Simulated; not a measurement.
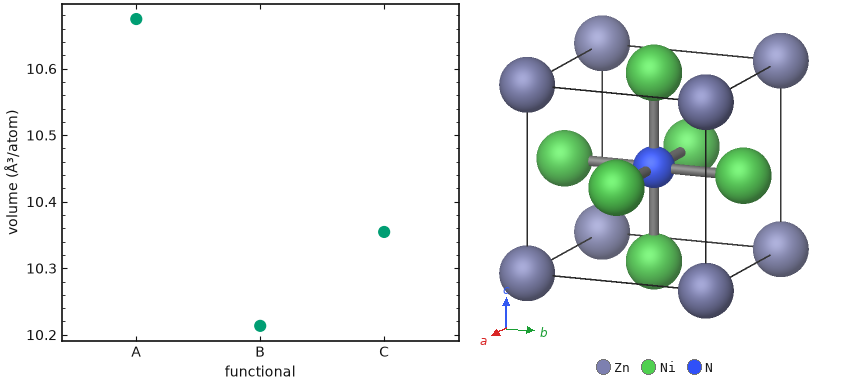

The picture above shows the volume by functional for ZnNi₃N, space group Pm-3m (No. 221). The labels are replaced by letters. In alphabetical order the cases are: PBE; PBE+D3(BJ); PBEsol. The conventional cell is drawn beside the plot.

The cell holds 5 atoms.

Calculation: volume and cell lengths of one structure relaxed by several density functionals; plane waves with PAW datasets, Γ-centred k mesh. All runs: no spin polarisation.

```json
{"setting": "occupations", "value": "Gaussian"}
{"setting": "smearing width", "value": "0.1 eV"}
```

The space group named is that of the starting cell.

Q: Which letter stands for which functional?

A: A: PBE (10.7 Å³/atom); B: PBEsol (10.2 Å³/atom); C: PBE+D3(BJ) (10.4 Å³/atom).

Keep in mind: no spin polarisation, a magnetic state may lie lower.

Wall time of the runs with 5 atoms in the input, where recorded: PBE+D3(BJ) cell relaxation, 42 s; PBE cell relaxation, 56 s; PBEsol cell relaxation, 66 s. They ran on one thread of Arm Neoverse V1. This isn't a like-for-like benchmark. The hosts were shared, and the program was a development build.
